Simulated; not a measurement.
The structure in question:

```yaml
crystal:
  lattice:
    - [5.40422, 0.00000, 0.00000]
    - [0.00000, 5.40422, 0.00000]
    - [0.00000, 0.00000, 12.61411]
  atoms:
    - { symbol: Fe, position: [0.50000, 0.25000, 0.12500] }
    - { symbol: Fe, position: [0.75000, 0.00000, 0.37500] }
    - { symbol: Fe, position: [0.50000, 0.75000, 0.12500] }
    - { symbol: Fe, position: [0.25000, 0.00000, 0.37500] }
    - { symbol: P, position: [0.00000, 0.50000, 0.25000] }
    - { symbol: P, position: [0.50000, 0.50000, 0.50000] }
    - { symbol: O, position: [0.50000, 0.73670, 0.43300] }
    - { symbol: O, position: [0.76330, 0.50000, 0.18300] }
    - { symbol: O, position: [0.50000, 0.26330, 0.43300] }
    - { symbol: O, position: [0.23670, 0.50000, 0.18300] }
    - { symbol: O, position: [0.00000, 0.26330, 0.31700] }
    - { symbol: O, position: [0.26330, 0.50000, 0.56700] }
    - { symbol: O, position: [0.00000, 0.73670, 0.31700] }
    - { symbol: O, position: [0.73670, 0.50000, 0.56700] }
    - { symbol: O, position: [0.00000, 0.00000, 0.50000] }
    - { symbol: O, position: [0.50000, 0.00000, 0.25000] }
    - { symbol: Fe, position: [0.00000, 0.75000, 0.62500] }
    - { symbol: Fe, position: [0.25000, 0.50000, 0.87500] }
    - { symbol: Fe, position: [0.00000, 0.25000, 0.62500] }
    - { symbol: Fe, position: [0.75000, 0.50000, 0.87500] }
    - { symbol: P, position: [0.50000, 0.00000, 0.75000] }
    - { symbol: P, position: [0.00000, 0.00000, 0.00000] }
    - { symbol: O, position: [0.00000, 0.23670, 0.93300] }
    - { symbol: O, position: [0.26330, 0.00000, 0.68300] }
    - { symbol: O, position: [0.00000, 0.76330, 0.93300] }
    - { symbol: O, position: [0.73670, 0.00000, 0.68300] }
    - { symbol: O, position: [0.50000, 0.76330, 0.81700] }
    - { symbol: O, position: [0.76330, 0.00000, 0.06700] }
    - { symbol: O, position: [0.50000, 0.23670, 0.81700] }
    - { symbol: O, position: [0.23670, 0.00000, 0.06700] }
    - { symbol: O, position: [0.50000, 0.50000, 0.00000] }
    - { symbol: O, position: [0.00000, 0.50000, 0.75000] }
```

### What would you see if this were drawn?

Formula: Fe₂PO₅. Space group I4_1/amd (No. 141), lattice body-centred tetragonal. The cell has 32 atoms, namely 8 Fe, 4 P, 20 O. The Fe atoms are each bonded to six O in a distorted octahedral arrangement at 2.08 to 2.09 Å. The coordination shell of P holds four O in a tetrahedral arrangement at 1.53 Å. O takes two kinds of site: 16h with two Fe and one P (2.09 Å to Fe, 1.53 Å to P); 4b with four Fe at 2.08 Å. Some metal-metal contacts may not be counted. The bonds build a three-dimensional framework.

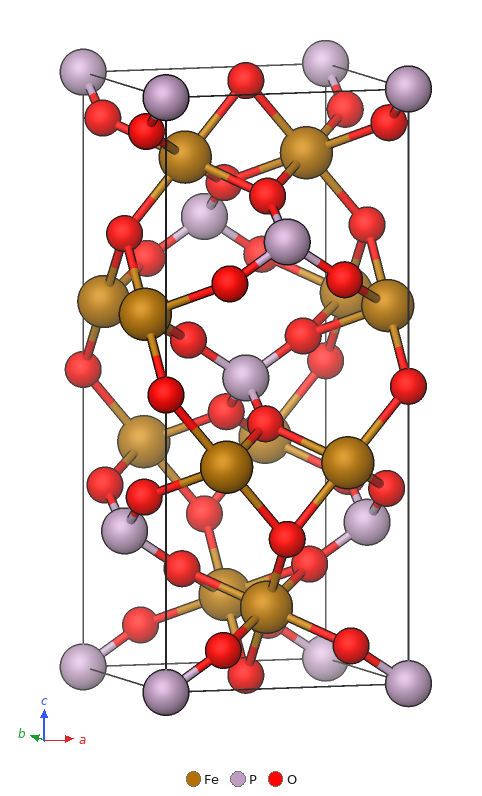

Ball-and-stick representation of a periodic structure, projected slightly off an axis. One conventional unit cell is framed, with atoms on its boundary repeated. Colours: iron orange, phosphorus pink, oxygen red.

Where the cell comes from: a measured structure from the Crystallography Open Database, scaled to 102.6 % of the listed volume. No relaxation was applied. A calculation with the program used it as input.
